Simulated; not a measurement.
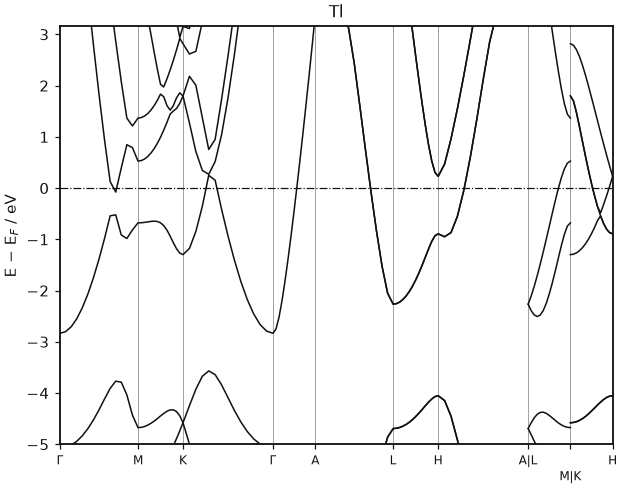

Write a caption that states what the plot shows.

Band structure of hcp Tl, space group P6_3/mmc, 2 atoms in the cell (a = 3.456 Å, c = 5.525 Å (hexagonal axes)). Method: PBEsol, JTH PAW, no spin polarisation, no spin-orbit coupling, 9×9×5 k mesh, 1800 eV cutoff, Fermi-Dirac smearing of 0.05 eV. Energies are counted from the Fermi level.

A metal: bands cross the Fermi level along this path. At M the nearest levels lie 0.68 eV below and 0.53 eV above the Fermi level.

Spin-orbit coupling is left out, which matters for Tl. The PAW data sets were made with another functional. Bands are joined in order of energy, so crossings between the computed points show as kinks or gaps.

Run time: the PBEsol band structure behind this (2 atoms in its input) needed 5.2 s of wall time on 2 threads of AMD EPYC 9R45 (Zen 5), with a peak memory of 0.98 GiB. The host was shared with other jobs. The program was a development build.
